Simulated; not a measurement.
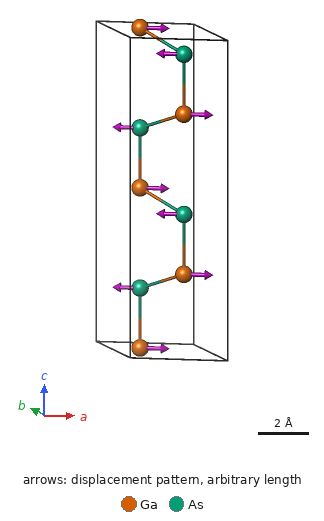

Phonons of a crystal of GaAs, at the zone centre of a doubled cell. The levels lie at 48 (×4), 54 (×2), 128 (×2), 202, 232, 252 (×2), 256 (×4), 261, 263 (×2), 266 (×2) cm⁻¹. One mode is drawn. Displacements are drawn as purple arrows; their common scale and sign are arbitrary. Style: ball-and-stick. Shown: the cell of the calculation, slightly off an axis.

The calculation used an electronic-structure code, DFT PBEsol, scalar-relativistic, plane waves, PAW. Set-up: plane-wave cutoff 420 eV; k-point mesh 12 × 12 × 4; occupations gaussian; smearing width 0.05 eV; no spin polarisation.

Frequencies are those without the non-analytic (LO–TO) term.

> To which level does it belong?

The level at 263 cm⁻¹. This is a doubly degenerate mode (one member of the set is drawn), level 9 of 10, counted from below (the three translations aside). The Ga sublattice moves against the As sublattice, along a of the drawn cell; it stretches short As–Ga bonds (2.45 Å); the kinetic energy is shared as Ga 52 %, As 48 %. It repeats in both halves of the doubled cell: it is a zone-centre mode of the crystal.

Run time: the PBEsol phonon run behind this took 5.7 min of wall time on 2 threads of Intel Xeon at 2.7 GHz, with a peak memory of 1.7 GiB. The command was `dft run input.yaml --threads 2 --pin off --max-ram 5120MiB --backend cpu --events-out ev --progress --plain --runs-dir out`. The host was shared with other jobs. The program was a development build.
